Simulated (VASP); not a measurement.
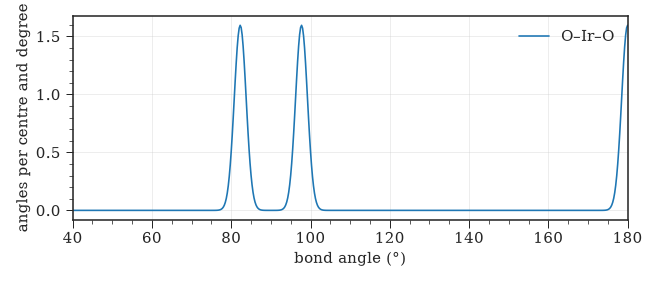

Bond-angle distributions computed from the structure of IrO2; each angle is a Gaussian of σ = 1.5°. Bonds counted: Ir–O up to 2.53 Å. It is based on a cell listed in the Materials Project, as set up for an electronic-structure calculation.

Q: Give the groups of angles for each curve.

A: O–Ir–O: 82° (6 per centre); 98° (6 per centre); 180° (3 per centre)

Q: What coordination geometry do the angles point to, counting the bonds named above alone?

A: Ir has 6 O neighbours in an octahedral arrangement (distorted).

The structure has space group Pa-3 (No. 205); other forms of this composition would give other results.

Run time: the PBE single point behind this (12 atoms in its input) needed 83 s of wall time on one MPI rank of Intel Xeon 6975P-C (Granite Rapids). The command was `mpirun -np 1 vasp_std > vasp.out`. The host was shared with other jobs.
